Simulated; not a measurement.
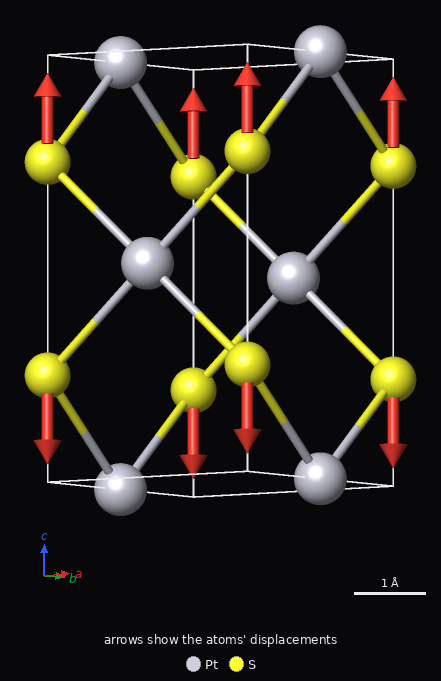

One vibrational mode of a crystal of PtS at the zone centre. The red arrows give the relative displacements of the atoms. Style: ball-and-stick. Shown: the cell of the calculation, from a free direction.

Level of theory: DFT PBE, scalar-relativistic, plane waves, PAW. (plane-wave cutoff 420 eV; k-point mesh 10 × 10 × 6; occupations fixed; no spin polarisation)

Frequencies are those without the non-analytic (LO–TO) term.

### Give the symmetry, activity and frequency of this mode.

This is the B₁g mode at 454 cm⁻¹, the highest optical level, Raman-active by symmetry. The Pt atoms stay at rest; all motion is along c; atoms of one kind move against one another, with no net shift of their sublattice.

Time and hardware: a run of the PBE phonon calculation behind this took 22 min of wall time on one thread of Arm Neoverse V2, with a peak memory of 2.1 GiB. The host was shared with other jobs. The program was a development build.
